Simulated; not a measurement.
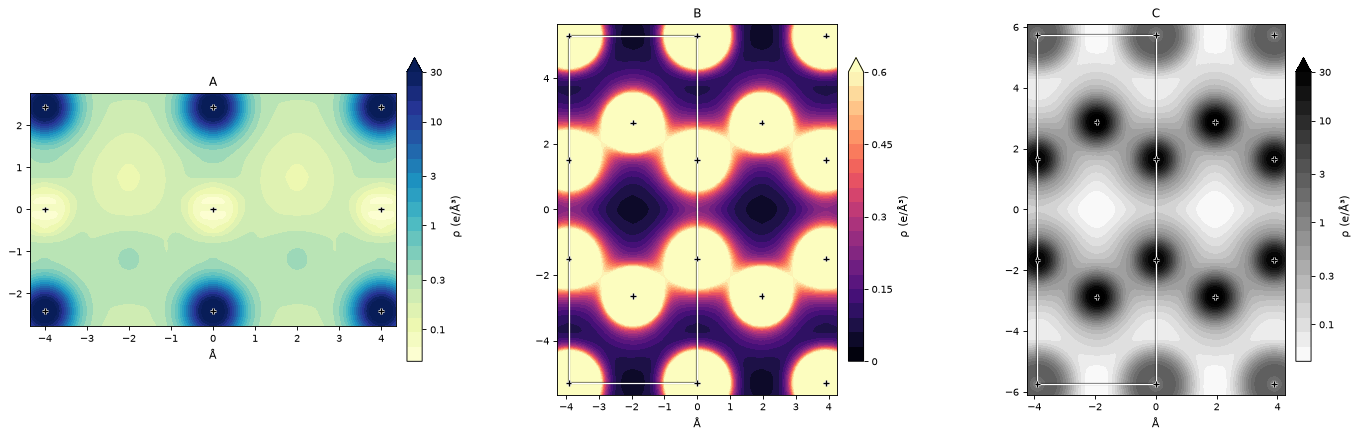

The valence charge density (pseudo) of 3 systems, each on a plane through atoms (crosses mark nuclei in the plane).

All numbers below come from an electronic-structure code, DFT PBEsol, scalar-relativistic, plane waves, PAW.

System 1: SrFe₂As₂, the (010) plane of the conventional cell. Space group I4/mmm; changed on purpose from its base cell (volume × 0.94, shape and atoms relaxed); computed pressure about 5 GPa in this cell; computed without spin polarisation.

System 2: SrCo₂As₂, the (010) plane of the conventional cell. Space group I4/mmm; a structure from a database of computed crystals, not necessarily the ambient phase; spin-polarised.

```xyz
10
Lattice="3.8958 0.0000 0.0000 0.0000 3.8958 0.0000 0.0000 0.0000 11.4868" Properties=species:S:1:pos:R:3 pbc="T T T"
Sr    0.0000    0.0000    0.0000
Sr    1.9479    1.9479    5.7434
Co    0.0000    1.9479    2.8717
Co    1.9479    0.0000    8.6151
Co    1.9479    0.0000    2.8717
Co    0.0000    1.9479    8.6151
As    0.0000    0.0000    4.0884
As    1.9479    1.9479    9.8318
As    0.0000    0.0000    7.3984
As    1.9479    1.9479    1.6550
```

System 3: Al₃Ni₂, the (010) plane of the conventional cell. Space group P-3m1; a structure from a database of computed crystals, not necessarily the ambient phase; computed without spin polarisation.

```cif
data_structure
_symmetry_space_group_name_H-M 'P 1'
_symmetry_Int_Tables_number 1
_cell_length_a 4.0031
_cell_length_b 4.0031
_cell_length_c 4.8595
_cell_angle_alpha 90.000
_cell_angle_beta 90.000
_cell_angle_gamma 120.000
_cell_volume 67.44
loop_
_atom_site_label
_atom_site_type_symbol
_atom_site_fract_x
_atom_site_fract_y
_atom_site_fract_z
_atom_site_occupancy
Al1 Al 0.00000 0.00000 0.00000 1
Al2 Al 0.33333 0.66667 0.64778 1
Al3 Al 0.66667 0.33333 0.35222 1
Ni1 Ni 0.33333 0.66667 0.14557 1
Ni2 Ni 0.66667 0.33333 0.85443 1
```

**Which map belongs to which system?**

Panel A is system 3, Al₃Ni₂: the plane holds Al and Ni. Al–Ni (2.42 Å): ρ at the midpoint is about 0.34 e/Å³. Panel B is system 1, SrFe₂As₂: the plane holds Sr, Fe and As. Fe–As (2.27 Å): the density is about 0.6 e/Å³ at the midpoint. Panel C is system 2, SrCo₂As₂: the plane holds Sr, Co and As. Co–As (2.30 Å): ρ at the midpoint is about 0.56 e/Å³.

Wall times with 5 atoms in the input: PBEsol cell relaxation (2 runs), 57 s to 2.5 min each on 1 to 2 threads; PBEsol fixed-volume relaxation, 3 min on one thread. They ran on AMD EPYC 9R45 (Zen 5) or Arm Neoverse V2. Launch command of the longest: `dft run input.yaml --threads 1 --pin off --max-ram 2560MiB --backend cpu --events-out ev --progress --plain --runs-dir out`. The times give a sense of scale, and aren't a controlled comparison. The hosts were shared, so the times are rough. The program was a development build.
